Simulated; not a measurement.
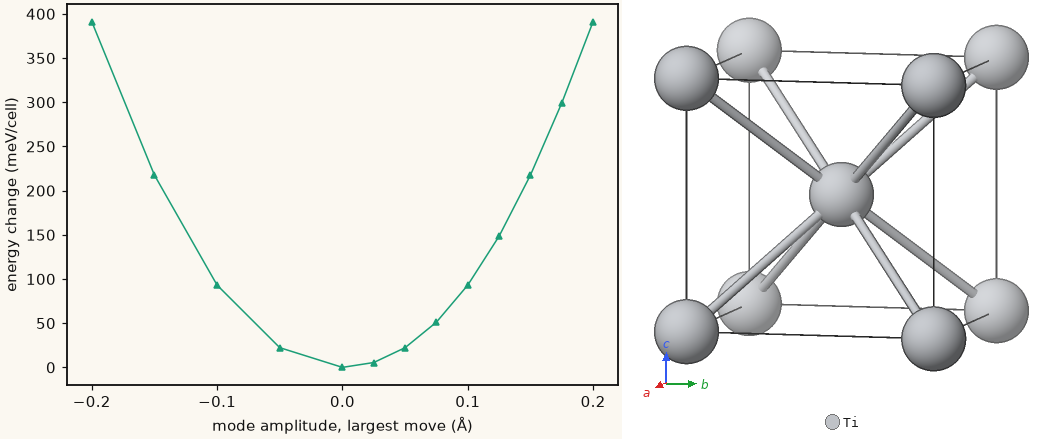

The plot gives the computed energy change against mode amplitude for Ti, space group Im-3m (No. 229). The cell is drawn beside the plot.

Starting cell:
```yaml
crystal:
  lattice:
    - [0.00000, -3.25179, 0.00000]
    - [-3.25179, 0.00000, 0.00000]
    - [0.00000, 0.00000, -3.25179]
  atoms:
    - { symbol: Ti, position: [0.50000, 0.50000, 0.50000] }
    - { symbol: Ti, position: [0.00000, 0.00000, 0.00000] }
```

Displacement pattern for amplitude 1 (x, y, z for each atom, in the order of the cell):
```json
{"atom": "Ti1", "x": "0.00", "y": "0.00", "z": "1.00"}
{"atom": "Ti2", "x": "0.00", "y": "0.00", "z": "-1.00"}
```

Method: a normal mode of the cell frozen into a crystal at growing amplitude, by plane-wave density functional theory with PAW datasets, free energies less that of the undisturbed cell; scalar-relativistic. Level: r2SCAN, no spin polarisation.

```
       setting                   value
   wave cutoff                  500 eV
        k mesh                18×18×18
   occupations                Gaussian
smearing width                 0.15 eV
       k shift  (0, 0, 0) (mesh steps)
         start                 relaxed
```

The points at mode amplitude −0.15, −0.05, 0.1 and 0.2 follow from computed ones by symmetry.

### Is the given structure stable along this path?

Yes: the energy rises on both sides of the starting structure, which is therefore a minimum along this path.

### What does the calculation give for the harmonic force constant k (E = k x²/2 near the start)?

17.6 eV/Å².

### What does the calculation give for the phonon wavenumber?

222 cm⁻¹.

Run times: 9 of the runs behind this (r2SCAN single point; inputs of 2 atoms) took 8.1 to 21 s of wall time each (median 17 s), on 2 threads of Intel Xeon Platinum 8488C (Sapphire Rapids). Launch command: `dft run input.yaml --threads 2 --pin off --max-ram 5120MiB --backend cpu --events-out ev --progress --plain --runs-dir out`. The hosts were shared, and the program was a development build.
